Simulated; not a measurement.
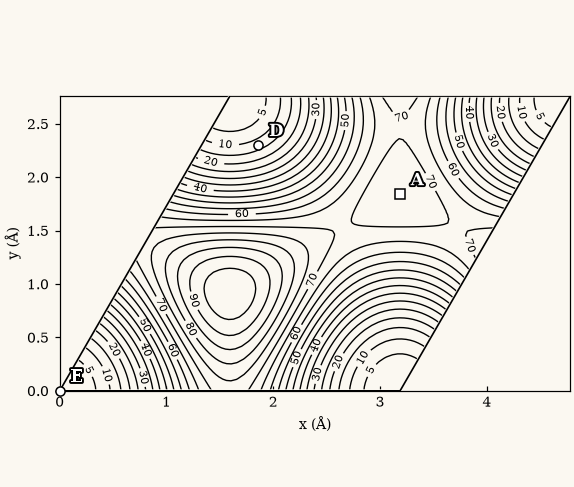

ZnO (P6_3mc, No. 186; 8 atoms in the cell). 
- Gamma surface: rigid slide across a plane, one fault a cell; the plane is (0 0 1) of the conventional cell, and the faces at the cut hold Zn and O.
- Places are given modulo a cell vector. The map is drawn in real space over the plane of the slide.
- Nothing is relaxed (rigid halves, spacing across the cut fixed).
- The scan uses a 6 × 6 grid; 10 points were computed and 26 follow by symmetry.
- Energies are in meV/Å², from the lowest grid point.
- Computed with DFT LDA, scalar-relativistic, plane waves, PAW. Settings: cutoff 520 eV, k-mesh 10×10×3 in the order of the run's cell vectors, gaussian smearing 0.05 eV, no spin polarisation.

In the figure: contour lines labelled in meV/Å², the outline of one cell of the plane, lettered points. Between grid points the surface is interpolated.

**Is E the lowest point of the computed grid?**

Yes. E, at (0/6, 0/6) of the cell vectors, has the lowest energy of the grid.

**Rank the lettered points by energy, lowest first.**

E (0 meV/Å²), D (13 meV/Å²), A (74 meV/Å²).

**What kind of point is each of A, E: minimum, saddle, maximum or slope?**

A: maximum; E: minimum. (In these two coordinates alone; a stationary point may lie a little off the grid point.)

PAW datasets: the set soft_1.

The run behind this (8 atoms in its input) took 14 min of wall time on 2 threads of Arm Neoverse N1. Command: `dft run input.yaml --threads 2 --pin off --max-ram 4096MiB --backend cpu --events-out ev --progress --plain --runs-dir out`. The host was shared, and the program was a development build.
